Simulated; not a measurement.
Structure data:

```yaml
crystal:
  lattice:
    - [8.57439, 0.00000, 0.00000]
    - [0.00000, 8.57439, 0.00000]
    - [0.00000, 0.00000, 3.73695]
  atoms:
    - { symbol: Ti, position: [0.00000, 0.29308, 0.00000] }
    - { symbol: Ti, position: [0.20692, 0.50000, 0.50000] }
    - { symbol: Ti, position: [0.79308, 0.50000, 0.50000] }
    - { symbol: Ti, position: [0.00000, 0.70692, 0.00000] }
    - { symbol: O, position: [0.15056, 0.50000, 0.00000] }
    - { symbol: O, position: [0.83837, 0.16163, 0.00000] }
    - { symbol: O, position: [0.00000, 0.65056, 0.50000] }
    - { symbol: O, position: [0.66163, 0.66163, 0.50000] }
    - { symbol: O, position: [0.33837, 0.33837, 0.50000] }
    - { symbol: O, position: [0.00000, 0.34944, 0.50000] }
    - { symbol: O, position: [0.16163, 0.83837, 0.00000] }
    - { symbol: O, position: [0.84944, 0.50000, 0.00000] }
    - { symbol: Ti, position: [0.50000, 0.79308, 0.50000] }
    - { symbol: Ti, position: [0.70692, 0.00000, 0.00000] }
    - { symbol: Ti, position: [0.29308, 0.00000, 0.00000] }
    - { symbol: Ti, position: [0.50000, 0.20692, 0.50000] }
    - { symbol: O, position: [0.65056, 0.00000, 0.50000] }
    - { symbol: O, position: [0.33837, 0.66163, 0.50000] }
    - { symbol: O, position: [0.50000, 0.15056, 0.00000] }
    - { symbol: O, position: [0.16163, 0.16163, 0.00000] }
    - { symbol: O, position: [0.83837, 0.83837, 0.00000] }
    - { symbol: O, position: [0.50000, 0.84944, 0.00000] }
    - { symbol: O, position: [0.66163, 0.33837, 0.50000] }
    - { symbol: O, position: [0.34944, 0.00000, 0.50000] }
```

**Before looking at a picture, describe the arrangement of atoms.**

Its composition is TiO₂. Space group I4/mmm (No. 139), lattice body-centred tetragonal. With Z = 8, the cell contains 8 Ti, 16 O. Ti is coordinated by six O at 1.79 to 2.19 Å. O takes two kinds of site: 8j with four Ti at 1.93 to 2.19 Å; 8h with two Ti at 1.79 Å. Some metal-metal contacts may not be counted. The bonds build a three-dimensional framework.

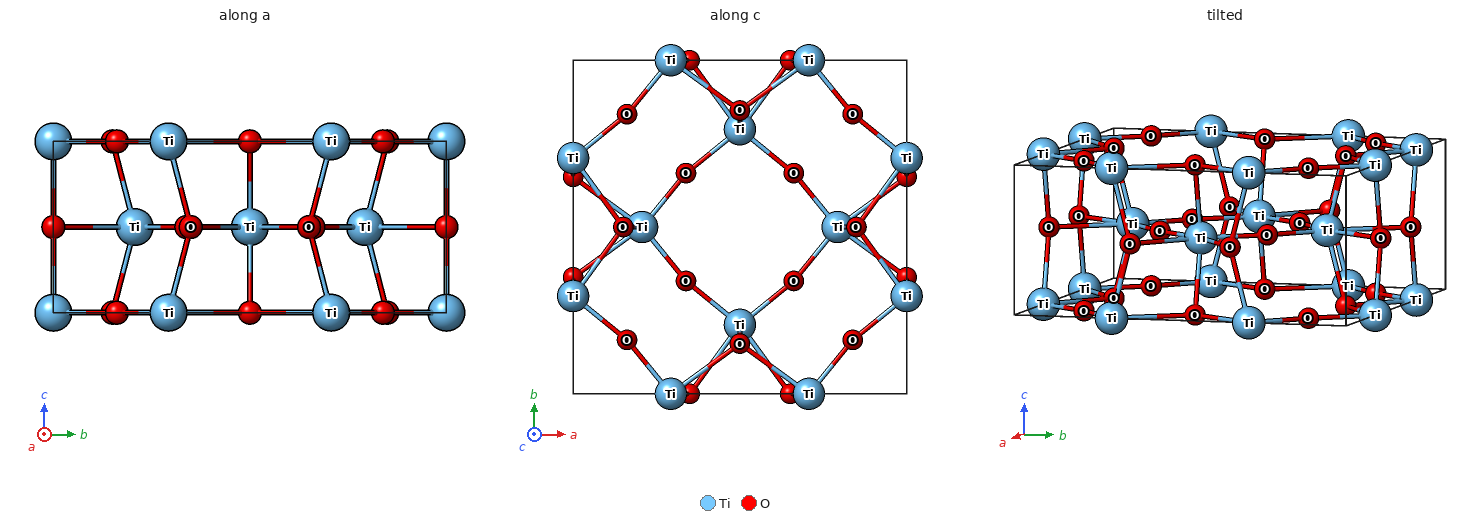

Drawn in the ball-and-stick manner and seen along the a axis, along the c axis and slightly off an axis. Thin lines show the conventional unit cell, with boundary atoms drawn in all their periodic places.

Origin of the cell: a structure listed in the Materials Project. Relaxation method: DFT LDA, scalar-relativistic, plane waves, PAW.

A run of the LDA cell relaxation behind this (12 atoms in its input) needed 4.7 min on 2 threads of Arm Neoverse V1, with a peak memory of 0.77 GiB. The command was `dft run input.yaml --threads 2 --pin off --max-ram 5120MiB --backend cpu --events-out ev --progress --plain --runs-dir out`. The host was shared, and the program was a development build.
